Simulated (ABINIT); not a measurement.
# Run report: AgRh, geometry relaxation (part 3 of 3)

AgRh (2 atoms in the cell); Kohn-Sham DFT of a periodic cell, LDA, HGH LDA semicore, no spin polarisation (ABINIT 10.8.3); cutoff 1687.11 eV, 8×8×4 k-mesh, fermi-dirac of 0.05 eV. The structure derives from a Materials Project entry.

Geometry of the input (Å; fractional positions):
```
2.7776  0.0000  0.0000
-1.3888  2.4055  0.0000
0.0000  0.0000  4.8086
Ag 0.0000  0.0000  0.5000
Rh 0.6667  0.3333  0.0000
```

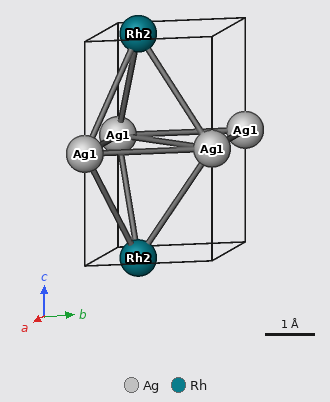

Fig. 1: The geometry at step 4 of the log (ball-and-stick view of the cell of the calculation, seen slightly off an axis; atoms are numbered from 1 in the order of the input).

Log, continued:
```
--- !ResultsGS
iteration_state: {dtset: 1, itime: 6, icycle: 1, }
comment   : Summary of ground state results
lattice_vectors:
- [  5.1292379,   0.0000000,   0.0000000, ]
- [ -2.5646189,   4.4420503,   0.0000000, ]
- [  0.0000000,   0.0000000,   8.7690451, ]
lattice_lengths: [   5.12924,    5.12924,    8.76905, ]
lattice_angles: [ 90.000,  90.000, 120.000, ] # degrees, (23, 13, 12)
lattice_volume:   1.9979684E+02
convergence: {deltae:  7.674E-13, res2:  1.429E-14, residm:  1.273E-09, diffor: null, }
etotal    :  -1.47167462E+02
entropy   :   0.00000000E+00
fermie    :   3.28292819E-01
cartesian_stress_tensor: # hartree/bohr^3
- [  1.94456184E-06,   0.00000000E+00,   0.00000000E+00, ]
- [  0.00000000E+00,   1.94455997E-06,   0.00000000E+00, ]
- [  0.00000000E+00,   0.00000000E+00,   4.26324624E-06, ]
pressure_GPa:  -7.9950E-02
xred      :
- [ -2.4167E-29,  -1.2083E-29,   5.0000E-01, Ag]
- [  6.6667E-01,   3.3333E-01,   0.0000E+00, Rh]
cartesian_forces: # hartree/bohr
- [  1.04992020E-28,   6.06171710E-29,  -0.00000000E+00, ]
- [ -1.04992020E-28,  -6.06171710E-29,  -0.00000000E+00, ]
force_length_stats: {min:   1.21234342E-28, max:   1.21234342E-28, mean:   1.21234342E-28, }
...

 Integrated electronic density in atomic spheres:
 ------------------------------------------------
 Atom  Sphere_radius  Integrated_density
    1        2.00000          8.43899084
    2        2.00000         14.03680530

---OUTPUT-----------------------------------------------------------------------

 Cartesian coordinates (xcart) [bohr]
 -9.29677389361121E-29 -5.36749490995896E-29  4.38452255165523E+00
  2.56461893220600E+00  1.48068343090900E+00  0.00000000000000E+00
 Reduced coordinates (xred)
 -2.41667453379177E-29 -1.20833726685788E-29  5.00000000000000E-01
  6.66666666666667E-01  3.33333333333333E-01  0.00000000000000E+00
 Cartesian forces (fcart) [Ha/bohr]; max,rms= 1.04992E-28 6.99947E-29 (free atoms)
  1.04992020036219E-28  6.06171710294024E-29 -0.00000000000000E+00
 -1.04992020036219E-28 -6.06171710294024E-29 -0.00000000000000E+00
 Gradient of E wrt nuclear positions in reduced coordinates (gred)
 -5.38529044630877E-28 -2.80492201180601E-44 -0.00000000000000E+00
  5.38529044630877E-28  2.80492201180601E-44  0.00000000000000E+00
 Scale of Primitive Cell (acell) [bohr]
  5.12923786441200E+00  5.12923786449267E+00  8.76904510331046E+00
 Real space primitive translations (rprimd) [bohr]
  5.12923786441200E+00  0.00000000000000E+00  0.00000000000000E+00
 -2.56461893220600E+00  4.44205029272699E+00  0.00000000000000E+00
  0.00000000000000E+00  0.00000000000000E+00  8.76904510331046E+00
 Unitary Cell Volume (ucvol) [Bohr^3]=  1.99796839841839E+02
 Angles (23,13,12)= [degrees]
  9.00000000000000E+01  9.00000000000000E+01  1.19999999999480E+02
 Lengths [Bohr]
  5.12923786441200E+00  5.12923786449267E+00  8.76904510331046E+00
 Stress tensor in cartesian coordinates (strten) [Ha/bohr^3]
  1.94456184063330E-06  0.00000000000000E+00  0.00000000000000E+00
  0.00000000000000E+00  1.94455997296061E-06  0.00000000000000E+00
  0.00000000000000E+00  0.00000000000000E+00  4.26324624470259E-06
 Total energy (etotal) [Ha]= -1.47167461571873E+02

 Difference of energy with previous step (new-old):
           Absolute (Ha)=-1.62622E-05
           Relative     =-1.10501E-07

--- Iteration: ( 7/50) Internal Cycle: (1/1)
--------------------------------------------------------------------------------

---SELF-CONSISTENT-FIELD CONVERGENCE--------------------------------------------

--- !BeginCycle
iteration_state: {dtset: 1, itime: 7, icycle: 1, }
solver: {iscf: 7, nstep: 80, nline: 4, wfoptalg: 0, }
tolerances: {tolvrs: 1.00E-12, }
...

     iter   Etot(hartree)      deltaE(h)  residm     vres2
 ETOT  1  -147.16744120081    -1.472E+02 1.706E-04 4.842E-01
 ETOT  2  -147.16739027332     5.093E-05 8.200E-08 1.700E+00
 ETOT  3  -147.16746146303    -7.119E-05 7.585E-07 6.383E-03
 ETOT  4  -147.16746171705    -2.540E-07 7.337E-09 2.733E-04
 ETOT  5  -147.16746173628    -1.923E-08 1.698E-09 9.722E-06
 ETOT  6  -147.16746173684    -5.611E-10 4.165E-10 4.983E-08
 ETOT  7  -147.16746173685    -2.075E-12 2.994E-10 7.569E-10
 ETOT  8  -147.16746173685    -4.519E-12 1.650E-10 1.013E-12
 ETOT  9  -147.16746173685    -7.390E-13 1.252E-10 1.404E-14

 At SCF step    9       vres2   =  1.40E-14 < tolvrs=  1.00E-12 =>converged.

 Cartesian components of stress tensor (hartree/bohr^3)
  sigma(1 1)=  4.48345070E-07  sigma(3 2)=  0.00000000E+00
  sigma(2 2)=  4.48343201E-07  sigma(3 1)=  0.00000000E+00
  sigma(3 3)=  2.78214809E-07  sigma(2 1)=  0.00000000E+00

--- !ResultsGS
iteration_state: {dtset: 1, itime: 7, icycle: 1, }
comment   : Summary of ground state results
lattice_vectors:
- [  5.1292913,   0.0000000,   0.0000000, ]
- [ -2.5646457,   4.4420966,   0.0000000, ]
- [  0.0000000,   0.0000000,   8.7657652, ]
lattice_lengths: [   5.12929,    5.12929,    8.76577, ]
lattice_angles: [ 90.000,  90.000, 120.000, ] # degrees, (23, 13, 12)
lattice_volume:   1.9972627E+02
convergence: {deltae: -7.390E-13, res2:  1.404E-14, residm:  1.252E-10, diffor: null, }
etotal    :  -1.47167462E+02
entropy   :   0.00000000E+00
fermie    :   3.28492525E-01
cartesian_stress_tensor: # hartree/bohr^3
- [  4.48345070E-07,   0.00000000E+00,   0.00000000E+00, ]
- [  0.00000000E+00,   4.48343201E-07,   0.00000000E+00, ]
- [  0.00000000E+00,   0.00000000E+00,   2.78214809E-07, ]
pressure_GPa:  -1.1522E-02
xred      :
- [  3.6839E-30,   1.8419E-30,   5.0000E-01, Ag]
- [  6.6667E-01,   3.3333E-01,   0.0000E+00, Rh]
cartesian_forces: # hartree/bohr
- [ -0.00000000E+00,  -0.00000000E+00,  -0.00000000E+00, ]
- [ -0.00000000E+00,  -0.00000000E+00,  -0.00000000E+00, ]
force_length_stats: {min:   0.00000000E+00, max:   0.00000000E+00, mean:   0.00000000E+00, }
...

 Integrated electronic density in atomic spheres:
 ------------------------------------------------
 Atom  Sphere_radius  Integrated_density
    1        2.00000          8.43832184
    2        2.00000         14.03607368

---OUTPUT-----------------------------------------------------------------------

 Cartesian coordinates (xcart) [bohr]
  1.41718413752969E-29  8.18211643276881E-30  4.38288262248126E+00
  2.56464565649964E+00  1.48069886018712E+00  0.00000000000000E+00
 Reduced coordinates (xred)
  3.68389848560751E-30  1.84194924274582E-30  5.00000000000000E-01
  6.66666666666667E-01  3.33333333333333E-01  0.00000000000000E+00
 Cartesian forces (fcart) [Ha/bohr]; max,rms= 0.00000E+00 0.00000E+00 (free atoms)
 -0.00000000000000E+00 -0.00000000000000E+00 -0.00000000000000E+00
 -0.00000000000000E+00 -0.00000000000000E+00 -0.00000000000000E+00
 Gradient of E wrt nuclear positions in reduced coordinates (gred)
  0.00000000000000E+00 -0.00000000000000E+00  0.00000000000000E+00
  0.00000000000000E+00 -0.00000000000000E+00  0.00000000000000E+00
 Scale of Primitive Cell (acell) [bohr]
  5.12929131299928E+00  5.12929131307995E+00  8.76576524496252E+00
 Real space primitive translations (rprimd) [bohr]
  5.12929131299928E+00  0.00000000000000E+00  0.00000000000000E+00
 -2.56464565649964E+00  4.44209658056137E+00  0.00000000000000E+00
  0.00000000000000E+00  0.00000000000000E+00  8.76576524496252E+00
 Unitary Cell Volume (ucvol) [Bohr^3]=  1.99726272839170E+02
 Angles (23,13,12)= [degrees]
  9.00000000000000E+01  9.00000000000000E+01  1.19999999999480E+02
 Lengths [Bohr]
  5.12929131299928E+00  5.12929131307995E+00  8.76576524496252E+00
 Stress tensor in cartesian coordinates (strten) [Ha/bohr^3]
  4.48345069660461E-07  0.00000000000000E+00  0.00000000000000E+00
  0.00000000000000E+00  4.48343200697143E-07  0.00000000000000E+00
  0.00000000000000E+00  0.00000000000000E+00  2.78214809149024E-07
 Total energy (etotal) [Ha]= -1.47167461736852E+02

 Difference of energy with previous step (new-old):
           Absolute (Ha)=-1.64979E-07
           Relative     =-1.12103E-09

--- Iteration: ( 8/50) Internal Cycle: (1/1)
--------------------------------------------------------------------------------

---SELF-CONSISTENT-FIELD CONVERGENCE--------------------------------------------

--- !BeginCycle
iteration_state: {dtset: 1, itime: 8, icycle: 1, }
solver: {iscf: 7, nstep: 80, nline: 4, wfoptalg: 0, }
tolerances: {tolvrs: 1.00E-12, }
...

     iter   Etot(hartree)      deltaE(h)  residm     vres2
 ETOT  1  -147.16746132230    -1.472E+02 9.950E-06 1.162E-02
 ETOT  2  -147.16746036649     9.558E-07 2.359E-09 3.361E-02
 ETOT  3  -147.16746173059    -1.364E-06 1.523E-08 1.982E-04
 ETOT  4  -147.16746173868    -8.087E-09 2.599E-10 7.091E-06
 ETOT  5  -147.16746173917    -4.898E-10 2.231E-10 2.284E-08
 ETOT  6  -147.16746173917    -2.103E-12 5.030E-12 1.972E-09
 ETOT  7  -147.16746173917    -5.969E-13 3.155E-11 2.587E-11
 ETOT  8  -147.16746173917     3.411E-13 1.227E-12 1.682E-13

 At SCF step    8       vres2   =  1.68E-13 < tolvrs=  1.00E-12 =>converged.

 Cartesian components of stress tensor (hartree/bohr^3)
  sigma(1 1)=  3.89264182E-08  sigma(3 2)=  0.00000000E+00
  sigma(2 2)=  3.89245491E-08  sigma(3 1)=  0.00000000E+00
  sigma(3 3)=  4.54383846E-09  sigma(2 1)=  0.00000000E+00

--- !ResultsGS
iteration_state: {dtset: 1, itime: 8, icycle: 1, }
comment   : Summary of ground state results
lattice_vectors:
- [  5.1291802,   0.0000000,   0.0000000, ]
- [ -2.5645901,   4.4420003,   0.0000000, ]
- [  0.0000000,   0.0000000,   8.7657017, ]
lattice_lengths: [   5.12918,    5.12918,    8.76570, ]
lattice_angles: [ 90.000,  90.000, 120.000, ] # degrees, (23, 13, 12)
lattice_volume:   1.9971617E+02
convergence: {deltae:  3.411E-13, res2:  1.682E-13, residm:  1.227E-12, diffor: null, }
etotal    :  -1.47167462E+02
entropy   :   0.00000000E+00
fermie    :   3.28521470E-01
cartesian_stress_tensor: # hartree/bohr^3
- [  3.89264182E-08,   0.00000000E+00,   0.00000000E+00, ]
- [  0.00000000E+00,   3.89245491E-08,   0.00000000E+00, ]
- [  0.00000000E+00,   0.00000000E+00,   4.54383846E-09, ]
pressure_GPa:  -8.0805E-04
xred      :
- [  3.8757E-30,   1.9378E-30,   5.0000E-01, Ag]
- [  6.6667E-01,   3.3333E-01,   0.0000E+00, Rh]
cartesian_forces: # hartree/bohr
- [  0.00000000E+00,   0.00000000E+00,  -0.00000000E+00, ]
- [  0.00000000E+00,   0.00000000E+00,  -0.00000000E+00, ]
force_length_stats: {min:   0.00000000E+00, max:   0.00000000E+00, mean:   0.00000000E+00, }
...

 Integrated electronic density in atomic spheres:
 ------------------------------------------------
 Atom  Sphere_radius  Integrated_density
    1        2.00000          8.43822927
    2        2.00000         14.03596473

---OUTPUT-----------------------------------------------------------------------

 Cartesian coordinates (xcart) [bohr]
  1.49093422919614E-29  8.60791278552372E-30  4.38285084113077E+00
  2.56459007604238E+00  1.48066677079516E+00  0.00000000000000E+00
 Reduced coordinates (xred)
  3.87569211185929E-30  1.93784605586870E-30  5.00000000000000E-01
  6.66666666666667E-01  3.33333333333333E-01  0.00000000000000E+00
 Cartesian forces (fcart) [Ha/bohr]; max,rms= 0.00000E+00 0.00000E+00 (free atoms)
  0.00000000000000E+00  0.00000000000000E+00 -0.00000000000000E+00
  0.00000000000000E+00  0.00000000000000E+00 -0.00000000000000E+00
 Gradient of E wrt nuclear positions in reduced coordinates (gred)
 -0.00000000000000E+00 -0.00000000000000E+00 -0.00000000000000E+00
 -0.00000000000000E+00 -0.00000000000000E+00 -0.00000000000000E+00
 Scale of Primitive Cell (acell) [bohr]
  5.12918015208476E+00  5.12918015216543E+00  8.76570168226155E+00
 Real space primitive translations (rprimd) [bohr]
  5.12918015208476E+00  0.00000000000000E+00  0.00000000000000E+00
 -2.56459007604238E+00  4.44200031238548E+00  0.00000000000000E+00
  0.00000000000000E+00  0.00000000000000E+00  8.76570168226155E+00
 Unitary Cell Volume (ucvol) [Bohr^3]=  1.99716167880915E+02
 Angles (23,13,12)= [degrees]
  9.00000000000000E+01  9.00000000000000E+01  1.19999999999480E+02
 Lengths [Bohr]
  5.12918015208476E+00  5.12918015216543E+00  8.76570168226155E+00
 Stress tensor in cartesian coordinates (strten) [Ha/bohr^3]
  3.89264182276694E-08  0.00000000000000E+00  0.00000000000000E+00
  0.00000000000000E+00  3.89245491186352E-08  0.00000000000000E+00
  0.00000000000000E+00  0.00000000000000E+00  4.54383845827078E-09
 Total energy (etotal) [Ha]= -1.47167461739168E+02

 Difference of energy with previous step (new-old):
           Absolute (Ha)=-2.31606E-09
           Relative     =-1.57376E-11

 At Broyd/MD step   8, gradients are converged :
  max grad (force/stress) = 3.8926E-06 < tolmxf= 2.0000E-05 ha/bohr (free atoms)

================================================================================

 ----iterations are completed or convergence reached----

 Mean square residual over all n,k,spin=   59.447E-16; max=  12.274E-13
 reduced coordinates (array xred) for    2 atoms
       0.000000000000      0.000000000000      0.500000000000
       0.666666666667      0.333333333333      0.000000000000
 rms dE/dt=  6.2184E-28; max dE/dt=  0.0000E+00; dE/dt below (all hartree)
    1      -0.000000000000      0.000000000000      0.000000000000
    2      -0.000000000000      0.000000000000      0.000000000000

 cartesian coordinates (angstrom) at end:
    1      0.00000000000000     0.00000000000000     2.31930478234001
    2      1.35712262262893     0.78353511151457     0.00000000000000

 cartesian forces (hartree/bohr) at end:
    1      0.00000000000000     0.00000000000000    -0.00000000000000
    2      0.00000000000000     0.00000000000000    -0.00000000000000
 frms,max,avg= 0.0000000E+00 0.0000000E+00   0.000E+00  0.000E+00  0.000E+00 h/b

 cartesian forces (eV/Angstrom) at end:
    1      0.00000000000000     0.00000000000000    -0.00000000000000
    2      0.00000000000000     0.00000000000000    -0.00000000000000
 frms,max,avg= 0.0000000E+00 0.0000000E+00   0.000E+00  0.000E+00  0.000E+00 e/A
 length scales=  5.129180152085  5.129180152165  8.765701682262 bohr
              =  2.714245245258  2.714245245301  4.638609564680 angstroms
 Fermi (or HOMO) energy (hartree) =   0.32852   Average Vxc (hartree)=  -0.49210
 Eigenvalues (hartree) for nkpt=  30  k points:
 kpt#   1, nband= 18, wtk=  0.00391, kpt=  0.0000  0.0000  0.0000 (reduced coord)
  -2.52670   -1.34885   -1.34529   -1.34529    0.03838    0.09574    0.15833    0.15833
   0.19679    0.20508    0.20508    0.25419    0.25419    0.32905    0.33328    0.33328
   0.55274    0.96531
      occupation numbers for kpt#   1
   2.00000    2.00000    2.00000    2.00000    2.00000    2.00000    2.00000    2.00000
   2.00000    2.00000    2.00000    2.00000    2.00000    0.85734    0.13931    0.13931
   0.00000    0.00000
 prteigrs : prtvol=0 or 1, do not print more k-points.

--- !EnergyTerms
iteration_state     : {dtset: 1, itime: 8, icycle: 1, }
comment             : Components of total free energy in Hartree
kinetic             :  7.02641580789864E+01
hartree             :  2.83282886113062E+01
xc                  : -1.69171239851395E+01
Ewald energy        : -1.23914233521858E+02
psp_core            :  8.90057164011091E+00
local_psp           : -8.82846244725011E+01
non_local_psp       : -2.55435409992918E+01
internal            : -1.47166504648387E+02
'-kT*entropy'       : -9.57090781216309E-04
total_energy        : -1.47167461739168E+02
total_energy_eV     : -4.00463064422514E+03
band_energy         : -9.10114124344227E+00
...

 Cartesian components of stress tensor (hartree/bohr^3)
  sigma(1 1)=  3.89264182E-08  sigma(3 2)=  0.00000000E+00
  sigma(2 2)=  3.89245491E-08  sigma(3 1)=  0.00000000E+00
  sigma(3 3)=  4.54383846E-09  sigma(2 1)=  0.00000000E+00

-Cartesian components of stress tensor (GPa)         [Pressure= -8.0805E-04 GPa]
- sigma(1 1)=  1.14525476E-03  sigma(3 2)=  0.00000000E+00
- sigma(2 2)=  1.14519977E-03  sigma(3 1)=  0.00000000E+00
- sigma(3 3)=  1.33684343E-04  sigma(2 1)=  0.00000000E+00

== END DATASET(S) ==============================================================
================================================================================

 -outvars: echo values of variables after computation  --------
            acell      5.1291801521E+00  5.1291801522E+00  8.7657016823E+00 Bohr
           etotal     -1.4716746174E+02
            fcart      0.0000000000E+00  0.0000000000E+00 -0.0000000000E+00
                       0.0000000000E+00  0.0000000000E+00 -0.0000000000E+00
            rprim      1.0000000000E+00  0.0000000000E+00  0.0000000000E+00
                      -4.9999999999E-01  8.6602540379E-01  0.0000000000E+00
                       0.0000000000E+00  0.0000000000E+00  1.0000000000E+00
           strten      3.8926418228E-08  3.8924549119E-08  4.5438384583E-09
                       0.0000000000E+00  0.0000000000E+00  0.0000000000E+00
           xangst      7.8896841651E-30  4.5551112764E-30  2.3193047823E+00
                       1.3571226226E+00  7.8353511151E-01  0.0000000000E+00
             xred      3.8756921119E-30  1.9378460559E-30  5.0000000000E-01
                       6.6666666667E-01  3.3333333333E-01  0.0000000000E+00
 Calculation completed.
```

Trajectory as extended XYZ (Å, eV, eV/Å), 8 frames, from step=0 to step=7:
```
2
Lattice="2.7776 0.0000 0.0000 -1.3888 2.4055 0.0000 0.0000 0.0000 4.8086" Properties=species:S:1:pos:R:3:forces:R:3 step=0 energy=-4004.51376
Ag    0.0000    0.0000    2.4043    0.0000   0.0000   0.0000
Rh    1.3888    0.8018    0.0000    0.0000   0.0000   0.0000
2
Lattice="2.7397 0.0000 0.0000 -1.3699 2.3727 0.0000 0.0000 0.0000 4.7413" Properties=species:S:1:pos:R:3:forces:R:3 step=1 energy=-4004.60003
Ag    0.0000    0.0000    2.3707    0.0000   0.0000   0.0000
Rh    1.3699    0.7909    0.0000    0.0000   0.0000   0.0000
2
Lattice="2.7001 0.0000 0.0000 -1.3500 2.3383 0.0000 0.0000 0.0000 4.6589" Properties=species:S:1:pos:R:3:forces:R:3 step=2 energy=-4004.62855
Ag    0.0000    0.0000    2.3295    0.0000   0.0000   0.0000
Rh    1.3500    0.7794    0.0000    0.0000   0.0000   0.0000
2
Lattice="2.7077 0.0000 0.0000 -1.3539 2.3450 0.0000 0.0000 0.0000 4.6647" Properties=species:S:1:pos:R:3:forces:R:3 step=3 energy=-4004.62983
Ag    0.0000    0.0000    2.3324    0.0000   0.0000   0.0000
Rh    1.3539    0.7817    0.0000    0.0000   0.0000   0.0000
2
Lattice="2.7101 0.0000 0.0000 -1.3550 2.3470 0.0000 0.0000 0.0000 4.6588" Properties=species:S:1:pos:R:3:forces:R:3 step=4 energy=-4004.63020
Ag    0.0000    0.0000    2.3294    0.0000   0.0000   0.0000
Rh    1.3550    0.7823    0.0000    0.0000   0.0000   0.0000
2
Lattice="2.7143 0.0000 0.0000 -1.3571 2.3506 0.0000 0.0000 0.0000 4.6404" Properties=species:S:1:pos:R:3:forces:R:3 step=5 energy=-4004.63064
Ag    0.0000    0.0000    2.3202    0.0000   0.0000   0.0000
Rh    1.3571    0.7835    0.0000    0.0000   0.0000   0.0000
2
Lattice="2.7143 0.0000 0.0000 -1.3572 2.3507 0.0000 0.0000 0.0000 4.6386" Properties=species:S:1:pos:R:3:forces:R:3 step=6 energy=-4004.63064
Ag    0.0000    0.0000    2.3193    0.0000   0.0000   0.0000
Rh    1.3572    0.7836    0.0000    0.0000   0.0000   0.0000
2
Lattice="2.7142 0.0000 0.0000 -1.3571 2.3506 0.0000 0.0000 0.0000 4.6386" Properties=species:S:1:pos:R:3:forces:R:3 step=7 energy=-4004.63064
Ag    0.0000    0.0000    2.3193    0.0000   0.0000   0.0000
Rh    1.3571    0.7835    0.0000    0.0000   0.0000   0.0000
```

Key numbers:

- outcome: converged
- space group (tolerance 0.01 Å): P-6m2 (187)
- electrons treated: 28
- free energy: −4004.6306 eV
- Fermi energy: 8.940 eV
- gap on the k-point mesh: none (metallic)
- pressure: 0.00 GPa
- final volume: 29.59 Å³
- largest force (length of the vector) at the end: under 0.001 eV/Å
- final cell: a = 2.714 Å, b = 2.714 Å, c = 4.639 Å, α = 90.00°, β = 90.00°, γ = 120.00°
- hardware: 4 threads of Arm Neoverse V1, 24 GiB of memory available, shared host
- wall time: 4.5 min (CPU time 18 min)
- peak memory: 0.4 GiB
